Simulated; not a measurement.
```xyz
6
Lattice="0.0000 -2.7313 -2.7313 0.0000 2.7313 -2.7313 5.4625 0.0000 0.0000" Properties=species:S:1:pos:R:3 pbc="T T T"
Ca    2.8450    0.0000   -2.7313
Ca    0.1138    0.0000    0.0000
F     1.2456   -1.3656   -1.3656
F     3.9769    1.3656   -1.3656
F     3.9769   -1.3656   -1.3656
F     1.2456    1.3656   -1.3656
```

Space group I4mm; not relaxed (largest force 1.1 eV/Å).

These are results of DFT r2SCAN, scalar-relativistic, plane waves, PAW, not measurements.

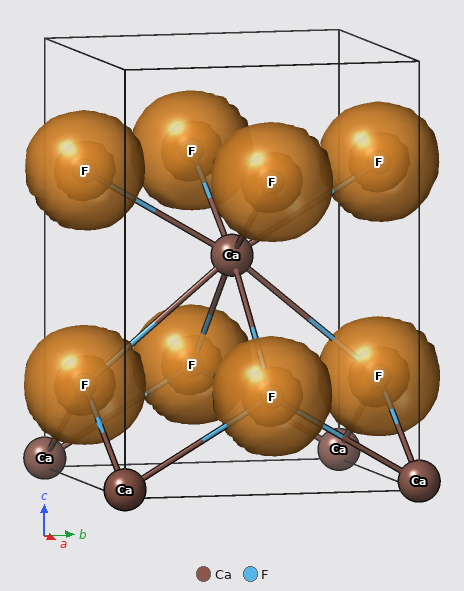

CaF$_{2}$. Isosurface of the ELF at 0.75 (orange), seen slightly off an axis. Core shells and regions of very low density are left out. Sticks mark near contacts.

Question: Describe the localisation domains.

Answer: The ELF exceeds this value in four regions wrapped around F (the valence shell of each), counted in one cell of 6 atoms. Regions shared between cells count once. Profiles from the grid: Ca–F (2.24 Å): the ELF peaks at about 0.85 in the valence shell of F, 0.6 Å from its nucleus, and drops to about 0.05 between the two atoms (an ionic contact with no shared pair). Ca–F (2.51 Å): the ELF is about 0 at the midpoint (an ionic contact with no shared pair).

Question: Does the calculation give a band gap?

Answer: It is gapped, with a Kohn–Sham gap of 7.9 eV at the computed k-points, an upper bound to the gap of this method.

Cost: the r2SCAN single point behind this (3 atoms in its input) took 10 s of wall time on 2 threads of Intel Xeon at 2.5 GHz (Skylake/Cascade Lake), with a peak memory of 0.49 GiB. Command: `dft run input.yaml --threads 2 --pin off --max-ram 5120MiB --backend cpu --events-out ev --progress --plain --runs-dir out`. The host was shared, so the time is rough. The program was a development build.
